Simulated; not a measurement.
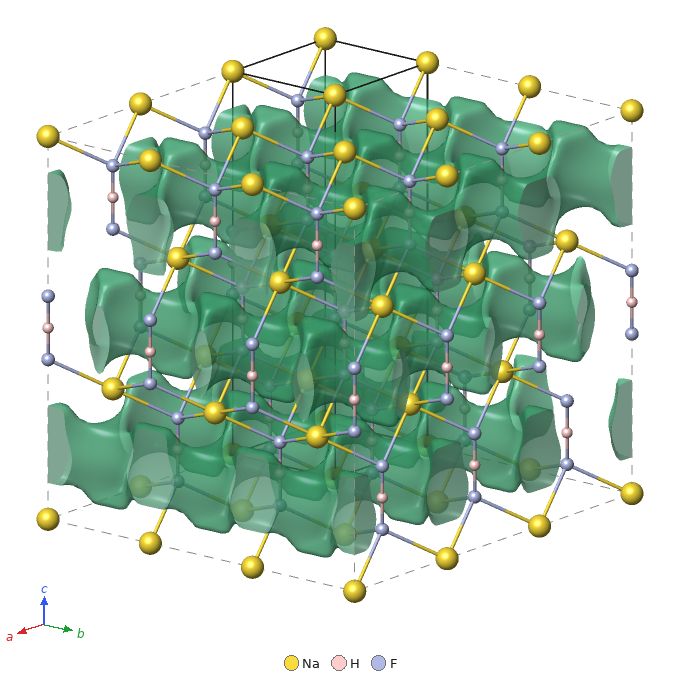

Crystal voids of NaHF₂ (R-3m): the green surface encloses the regions where the procrystal electron density, the sum of the densities of spherically averaged neutral Hartree-Fock atoms, is below 0.005 e/bohr³ (3×3×1 cells, view from a free direction). No self-consistent density enters. Pale faces close the region where the drawn box cuts it. The usual level for crystal voids is 0.002 e/bohr³; this crystal has almost no region below it, so a higher level is used, which marks the interstitial space of lowest density.

Origin of the cell: coordinates from a relaxation with DFT PBE, scalar-relativistic, plane waves, PAW.

```
Na H F
1.0
     3.53195    0.00000    0.00000
    -1.76597    3.05875    0.00000
     0.00000    0.00000   13.87532
Na H F
3 3 6
Cartesian
  0.0000 0.0000 0.0000
  1.7660 1.0196 4.6251
  0.0000 2.0392 9.2502
  1.7660 1.0196 11.5628
  0.0000 2.0392 2.3126
  0.0000 0.0000 6.9377
  1.7660 1.0196 12.7096
  1.7660 1.0196 10.4159
  0.0000 2.0392 3.4594
  0.0000 2.0392 1.1657
  0.0000 0.0000 8.0845
  0.0000 0.0000 5.7908
```

Question: What share of the cell is void by this measure?

Answer: The voids take about 22 % of the cell (32 Å³ of 149.9 Å³) and are bounded by about 95 Å² of surface per cell.

Question: What shape does the empty space take in three dimensions?

Answer: Where they connect, they form a two-dimensional network in layers parallel to (001).

Question: How low does the density fall, and where?

Answer: To about 0.0029 e/bohr³ near 0.00, 0.00, 0.18 (fractional), 2.0 Å from the nearest nucleus.

Question: At what density do the voids first join through the crystal?

Answer: At about 0.0035 e/bohr³, as a two-dimensional network in layers parallel to (001).

Time and hardware: the PBE cell relaxation behind this (4 atoms in its input) took 66 s of wall time on one thread of AMD EPYC 7R43 (Zen 3). Launch command: `dft run input.yaml --threads 1 --pin off --max-ram 2048MiB --backend cpu --events-out ev --progress --plain --runs-dir out`. The host was shared, so the time is rough. The program was a development build.
